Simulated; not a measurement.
# Al: what the fields show

```
CELL_PARAMETERS angstrom
-4.25443 -2.45629 0.00000
-1.41814 2.45629 0.00000
0.35439 0.20461 -18.64430
ATOMIC_POSITIONS crystal
Al 0.48438 0.50000 0.81250
Al 0.98438 0.00000 0.81250
Al 0.44273 0.50000 0.31250
Al 0.94273 0.00000 0.31250
Al 0.26565 0.00000 0.18750
Al 0.76565 0.50000 0.18750
Al 0.30730 0.00000 0.68750
Al 0.80730 0.50000 0.68750
Al 0.42191 0.50000 0.06250
Al 0.92191 0.00000 0.06250
Al 0.46356 0.50000 0.56250
Al 0.96356 0.00000 0.56250
Al 0.16146 0.50000 0.93750
Al 0.66146 0.00000 0.93750
Al 0.11981 0.50000 0.43750
Al 0.61981 0.00000 0.43750
```

Space group Cm; a cell that goes back to a database of computed crystals (as listed there, or changed since), not necessarily the ambient phase; not relaxed (largest force 0.4 eV/Å).

All numbers below come from DFT PBEsol, scalar-relativistic, plane waves, PAW.

Core electrons are frozen (PAW), and the valence fields are smoothed inside the atomic spheres.

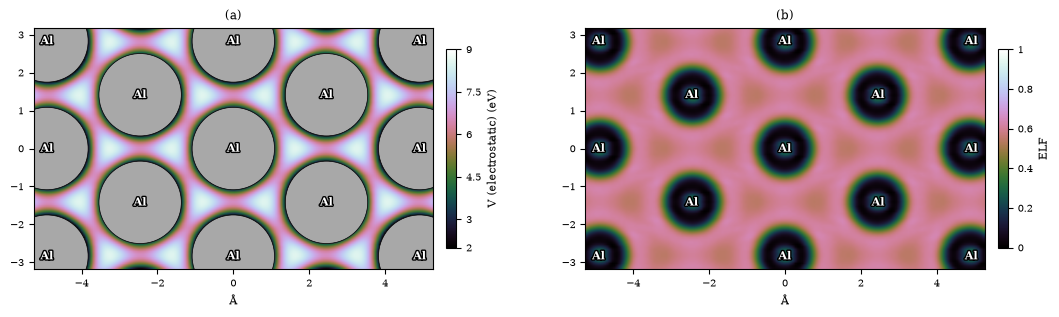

Figure 1. (a) electrostatic potential energy of an electron; (b) ELF on the (001) plane of the conventional cell. Grey discs cover the atomic cores in the potential map.

### Describe what can be read from this map.

The plane passes through Al nuclei.
Al–Al (2.84 Å): the ELF peaks at about 0.65 between the atoms.
Outside the cores the potential energy rises away from the atoms and is highest about 1.6 Å from the nearest atoms; its zero is arbitrary.

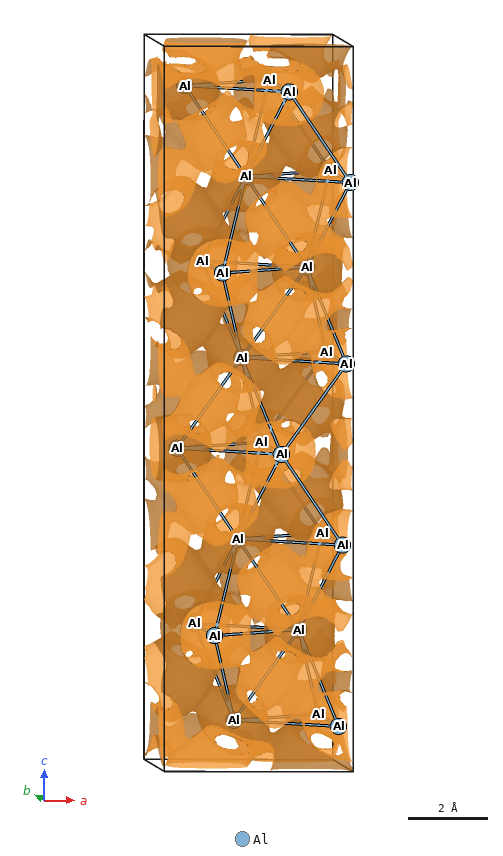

Figure 2. Isosurface of the electron localisation function at 0.55 (orange), seen slightly off an axis. Core shells and regions of very low density are left out. Sticks mark near contacts.

### What do the ELF domains correspond to?

At this value the surface marks out one network that runs through the whole crystal, counted in one cell of 16 atoms. Regions shared between cells count once. There are no localised bonds or lone pairs at this value. Profiles from the grid: Al–Al (2.63 Å): the ELF peaks at about 0.75 between the atoms.

### Does the calculation give a band gap?

It is metallic or semimetallic at this level of theory: no gap opens.

A run of the PBEsol single point behind this (8 atoms in its input) took 13 s (wall time) on 2 threads of AMD EPYC 9R45 (Zen 5), with a peak memory of 0.91 GiB. Command: `dft run input.yaml --threads 2 --pin off --max-ram 5120MiB --backend cpu --events-out ev --progress --plain --runs-dir out`. The host was shared, and the program was a development build.
